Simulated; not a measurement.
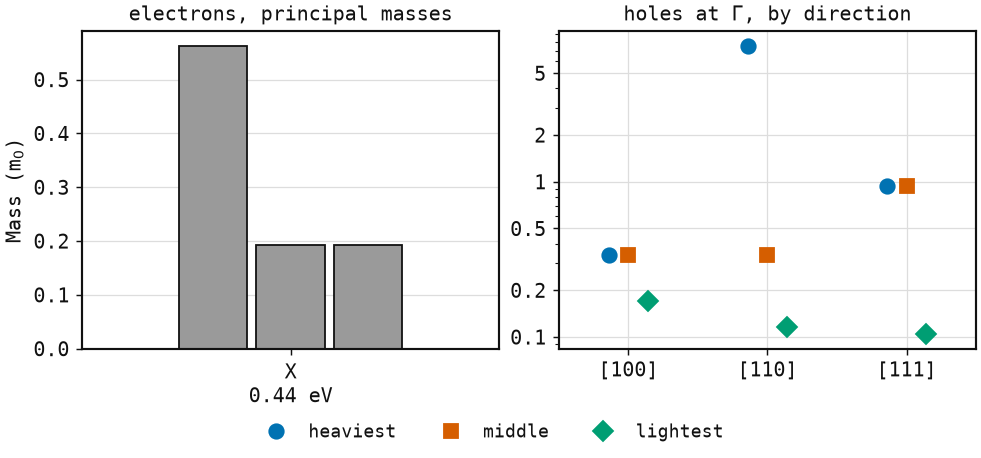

Effective masses at the band extrema of antifluorite-type Mg₂Si, space group Fm-3m (No. 225), 3 atoms in the primitive cell, in a cell relaxed beforehand (cubic a = 6.338 Å), in units of the free-electron mass, from finite differences of the levels. Left, the three principal masses of each conduction valley, with its energy above the valence top; right, the masses of the bands that meet at the valence top.

r2SCAN, built-in PAW set, no spin polarisation, no spin-orbit coupling, 6×6×6 k mesh, 500 eV cutoff, fixed occupations.

What are the masses of the lowest valley?

Answer. It lies at X, 0.44 eV above the valence top, with one mass of 0.562 and two of 0.193. Its 3 equivalent valleys give a density-of-states mass N^(2/3) (m1 m2 m3)^(1/3) = 0.572, and averaged over them a conductivity mass 3/(1/m1 + 1/m2 + 1/m3) = 0.247.

How do the hole masses depend on direction?

Answer. Along [100] 0.339, 0.339 and 0.171; along [110] 7.52, 0.339 and 0.115; along [111] 0.934, 0.934 and 0.104.

The PAW data sets were made with another functional. LDA, GGA and most meta-GGA functionals understate gaps. Without spin-orbit coupling the bands that meet at the top aren't the heavy and light holes of experiment. An understated gap makes light masses too light.

Run time: a run of the calculation behind this (3 atoms in its input, 3 SCF iterations) needed 6 s (wall time) on one thread of Intel Xeon Platinum 8488C (Sapphire Rapids), with a peak memory of 0.44 GiB. The command was `dft run input.yaml --threads 1 --pin off --max-ram 3072MiB --backend cpu --events-out ev --progress --plain --runs-dir out`. The host was shared, so the time is rough. The program was a development build.
